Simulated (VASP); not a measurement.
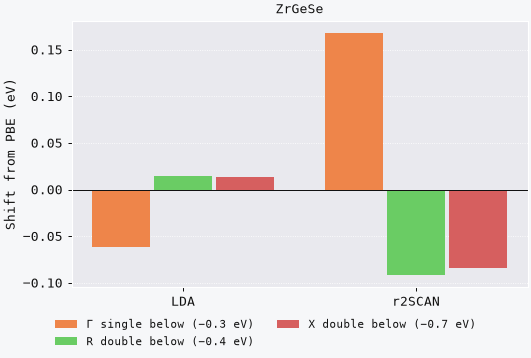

Levels near the Fermi level of ZrGeSe, space group P4/nmm (No. 129), 6 atoms in the cell (a = 3.682 Å, c = 8.274 Å (tetragonal axes)), a metal, by three methods on one cell, as shifts from PBE. Each level is counted from the Fermi level of its run and named by k point, degeneracy (spin aside) and side; the legend gives its PBE energy. The cell is at 5 GPa in PBE.

### Which method departs most from PBE, and how?

r2SCAN: it moves Γ single below by +0.17 eV, R double below by −0.09 eV and X double below by −0.08 eV. At these levels the other method stays within 0.06 eV of PBE.

| method | Γ single below (eV) | R double below (eV) | X double below (eV) |
| --- | --- | --- | --- |
| LDA | −0.38 | −0.40 | −0.66 |
| PBE | −0.32 | −0.41 | −0.67 |
| r2SCAN | −0.15 | −0.50 | −0.75 |

Settings. LDA: VASP PAW LDA potentials, release 64 (Zr_sv, Ge_d, Se), 10×10×6 k mesh, 520 eV cutoff, Methfessel-Paxton smearing of 0.1 eV (VASP). PBE: VASP PAW PBE potentials, release 64 (Zr_sv, Ge_d, Se), 10×10×6 k mesh, 520 eV cutoff, Methfessel-Paxton smearing of 0.1 eV (VASP). r2SCAN: VASP PAW PBE potentials, release 64 (Zr_sv, Ge_d, Se), 10×10×6 k mesh, 520 eV cutoff, Methfessel-Paxton smearing of 0.1 eV (VASP 6.6.1). No run carries moments or holds spin-orbit coupling.

Spin-orbit coupling is left out, which matters for Se. r2SCAN: the PAW data sets were made with another functional. The Fermi levels are those of this mesh and smearing.

Wall times with 6 atoms in the input: PBE band structure, 3.8 min; LDA band structure, 3.9 min; r2SCAN band structure, 14 min. They ran on 2 MPI ranks of Intel Xeon 6975P-C (Granite Rapids). Launch command: `mpirun -np 2 vasp_std > vasp.out`. This isn't a like-for-like benchmark. The hosts were shared, so the times are rough.
